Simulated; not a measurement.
Structure data:

```
CELL_PARAMETERS angstrom
5.45050 0.00000 0.00000
0.00000 5.45050 0.00000
0.00000 0.00000 5.45050
ATOMIC_POSITIONS crystal
Ga 0.25000 0.25000 0.75000
Ga 0.25000 0.75000 0.25000
Ga 0.75000 0.75000 0.75000
P 0.50795 0.50000 0.50000
P 0.00795 0.00000 0.50000
Ga 0.75000 0.25000 0.25000
P 0.00795 0.50000 0.00000
P 0.50795 0.00000 0.00000
```

> Work out the structure from the coordinates.

The solid is GaP. Strictly the space group is Imm2 (No. 44, within 0.01 Å). It is a distorted form of a face-centred cubic structure, space group F-43m (No. 216) within 0.25 Å: zinc blende (sphalerite type). Cell content 4 Ga, 4 P; Z = 4. The polyhedra are GaP4 tetrahedra; they share corners. Each Ga has four P in a tetrahedral arrangement at 2.34 to 2.39 Å. The P atoms are each bonded to four Ga in a tetrahedral arrangement at 2.34 to 2.39 Å. The bonds build a three-dimensional framework.

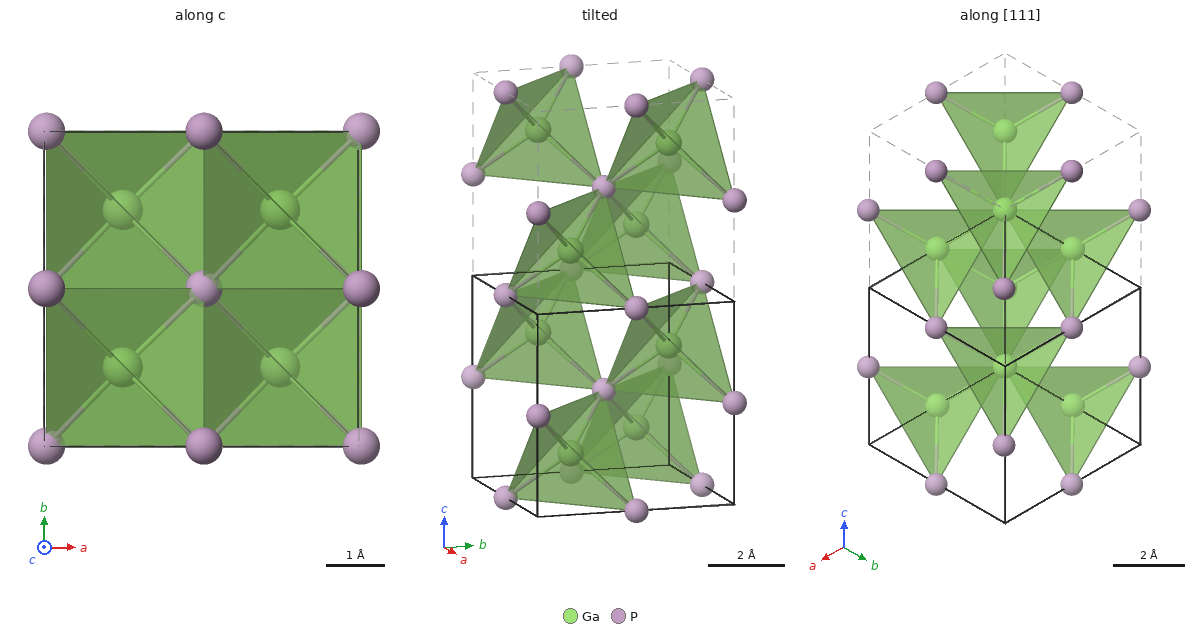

The image is a polyhedral drawing of a crystal, viewed along the c axis, slightly off an axis and along [111]. 1×1×2 cells are drawn; the solid outline is the drawn cell (a repeat of the simulation cell).

The starting point was a structure as deposited in the Crystallography Open Database. The cell was then strained or its atoms displaced on purpose. An electronic-structure calculation with the program was run on it.

Run time: the PBE single point behind this (4 atoms in its input) took 2.4 s of wall time on 2 threads of AMD EPYC 9R45 (Zen 5), with a peak memory of 0.48 GiB. The command was `dft run input.yaml --threads 2 --pin off --max-ram 5120MiB --backend cpu --events-out ev --progress --plain --runs-dir out`. The host was shared, and the program was a development build.
